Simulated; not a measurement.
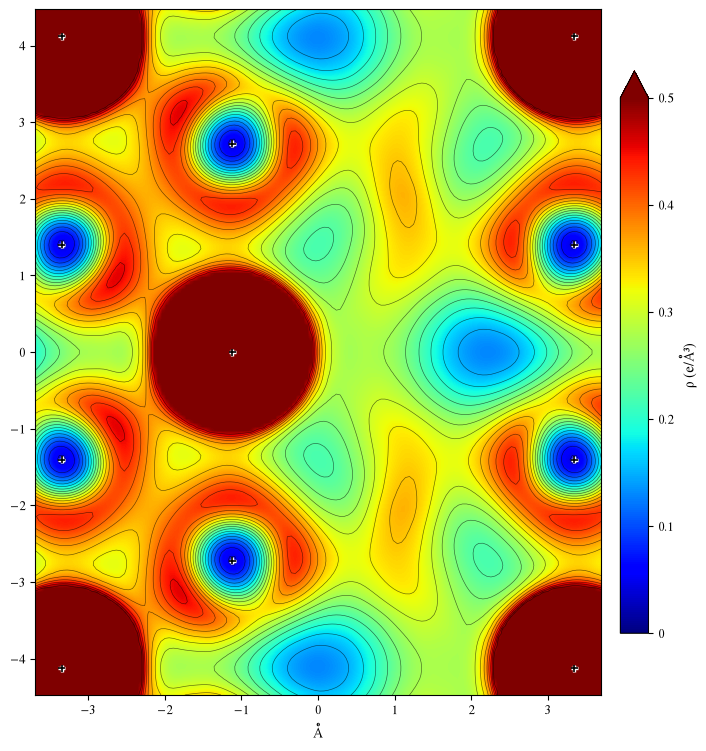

The valence charge density (pseudo) on a plane through atoms (crosses mark nuclei in the plane).

These are results of an electronic-structure code, DFT PBEsol, scalar-relativistic, plane waves, PAW, not measurements.

Candidates:
A. TaSi2, a = 4.76 Å, b = 4.76 Å, c = 6.69 Å, α = 90.00°, β = 90.00°, γ = 120.00°. Space group P6₄22; changed on purpose from its base cell (strain along c alone, the other axes held, atoms relaxed: +2.0 %); computed pressure about −4 GPa in this cell; computed without spin polarisation.
B. WSe2, a = 3.27 Å, b = 3.27 Å, c = 29.18 Å, α = 90.00°, β = 90.00°, γ = 120.00°. Space group P-6m2; a cell that goes back to a database of computed crystals (as listed there, or changed since), not necessarily the ambient phase.
C. Sr2NiWO6, a = 5.45 Å, b = 5.45 Å, c = 7.83 Å, α = 90.00°, β = 90.00°, γ = 90.00°. Space group I4/m; changed on purpose from its base cell (volume × 0.97, shape and atoms relaxed); computed pressure about 5 GPa in this cell; spin-polarised.

> Which candidate gave the map?

Candidate A: TaSi2 on the (110) plane of the conventional cell, which holds Ta and Si. Ta–Si (2.63 Å): ρ at the midpoint is about 0.38 e/Å³. Ta–Si (2.72 Å): ρ is about 0.34 e/Å³ halfway.

Timing: 3 timed runs behind this (inputs of 9 to 10 atoms) took 68 s to 3.7 min of wall time each, on 2 threads of various AMD EPYC and Intel Xeon processors. The hosts were shared, and the program was a development build.
